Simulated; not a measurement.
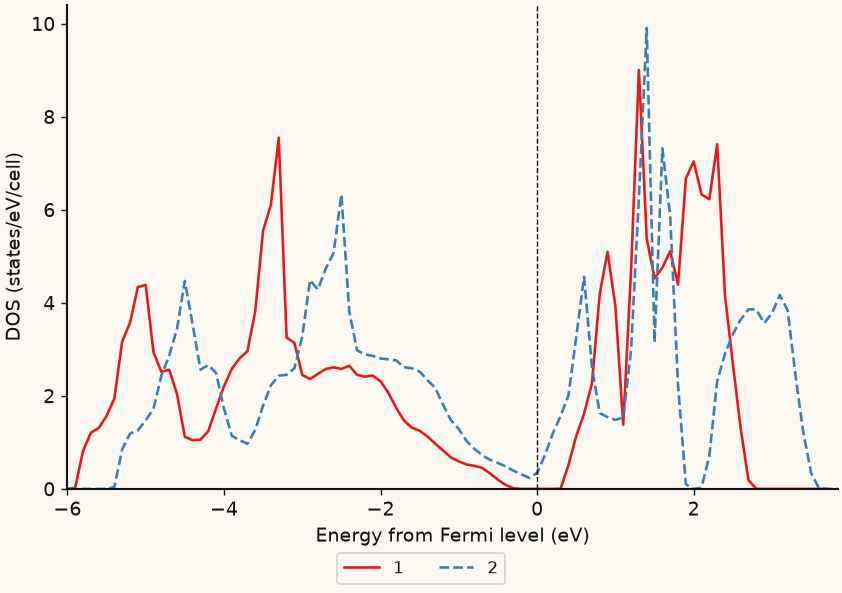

Total densities of states of CdI2-type TiSe2, space group P-3m1 (No. 164), 3 atoms in the cell (a = 3.536 Å, c = 6.004 Å (hexagonal axes)), by two methods on the same cell. Each is counted from its own Fermi level.

Which curve is which? The methods: PBEsol+U (2 eV), PBEsol+U (6 eV).

Answer. 1 is PBEsol+U (6 eV); 2 is PBEsol+U (2 eV). PBEsol+U (6 eV) gives a gap of 0.59 eV and PBEsol+U (2 eV) gives a metal with about 0.56 states per eV and cell at the Fermi level.

Settings. PBEsol+U (6 eV): Ti d U = 6 eV, all-electron LAPW, no spin polarisation, no spin-orbit coupling, 9×9×5 k mesh in the self-consistent step, Fermi-Dirac smearing of 0.05 eV. PBEsol+U (2 eV): Ti d U = 2 eV, all-electron LAPW, no spin polarisation, no spin-orbit coupling, 9×9×5 k mesh in the self-consistent step, Fermi-Dirac smearing of 0.05 eV.

Gaps are the smallest over all k points computed. The cell is at 4 GPa in PBEsol+U (6 eV) and −1 GPa in PBEsol+U (2 eV). U is the effective U less J, on atomic orbitals that reach past the spheres. Spin-orbit coupling is left out, which matters for Se. An odd mesh through Γ misses points on the zone boundary, where band edges often lie. U without spin polarisation on a metal has little footing.

Cost: of two timed runs behind this (inputs of 3 atoms), the shorter took 36 s of wall time and the longer 45 s, on 2 threads of Intel Xeon at 2.5 GHz (Skylake/Cascade Lake). Launch command: `dft run input.yaml --threads 2 --pin off --max-ram 8192MiB --backend cpu --events-out ev --progress --plain --runs-dir out`. The hosts were shared with other jobs. The program was a development build.
